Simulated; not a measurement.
Input

```
crystal:
  lattice:
    - [-3.3109, 3.3109, 3.3109]
    - [3.3109, -3.3109, 3.3109]
    - [3.3109, 3.3109, -3.3109]
  atoms:
    - { symbol: Si, position: [0.206, 0.206, 0.206] }
    - { symbol: Si, position: [0.5, 0.0, 0.294] }
    - { symbol: Si, position: [0.294, 0.5, 0.0] }
    - { symbol: Si, position: [0.0, 0.294, 0.5] }
    - { symbol: Si, position: [0.794, 0.794, 0.794] }
    - { symbol: Si, position: [0.5, 0.0, 0.706] }
    - { symbol: Si, position: [0.706, 0.5, 0.0] }
    - { symbol: Si, position: [0.0, 0.706, 0.5] }
basis:
  ecutwfc: 500
kpoints:
  mp_grid: { grid: [8, 8, 8] }
hamiltonian:
  xc: r2scan
scf:
  occupations: { method: gaussian, width: 0.1 }
output:
  forces: true
  stress: true
  eigenvalues: true
  write_density: true
  write_potential: true
  elf: true
  volumetric_format: npy
relax:
  adjacent_minimum: "off"
  f_tol: 0.005
  max_steps: 80
  cell: { stress_tol: 0.05 }
```

Run with:

```sh
dft run input.yaml --threads 4 --pin off --max-ram 10240MiB --backend cpu --events-out ev --progress --plain --runs-dir out
```

Below, planes, directions and counts refer to the conventional cell (a = 6.65 Å, b = 6.65 Å, c = 6.65 Å, α = 90.00°, β = 90.00°, γ = 90.00°).

The fields are those of the run's last geometry, not of the input's.

Space group Ia-3.

Method: DFT r2SCAN, scalar-relativistic, plane waves, PAW.

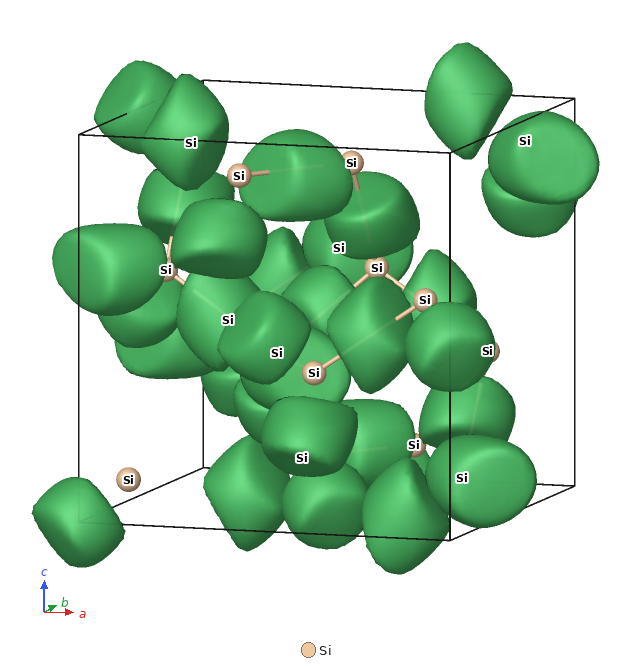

Si. Isosurface of the electron localisation function at 0.7 (green), seen slightly off an axis. Only the valence region is drawn (cores and ρ < 0.01 e/Å³ removed). Sticks mark near contacts.

Core electrons are frozen (PAW), and the valence fields are smoothed inside the atomic spheres.

Question: Identify the bonds, lone pairs and shells in this picture.

Answer: The ELF exceeds this value in 32 regions between bonded Si–Si atoms, counted in one cell of 16 atoms. Regions shared between cells count once.

Values along some short contacts:
Si–Si (2.32 Å): the ELF peaks at about 0.95 between the atoms. Si–Si (2.39 Å): the ELF peaks at about 0.95 between the atoms.

Question: Metal or insulator at this level of theory?

Answer: It is metallic or semimetallic at this level of theory: no gap opens.
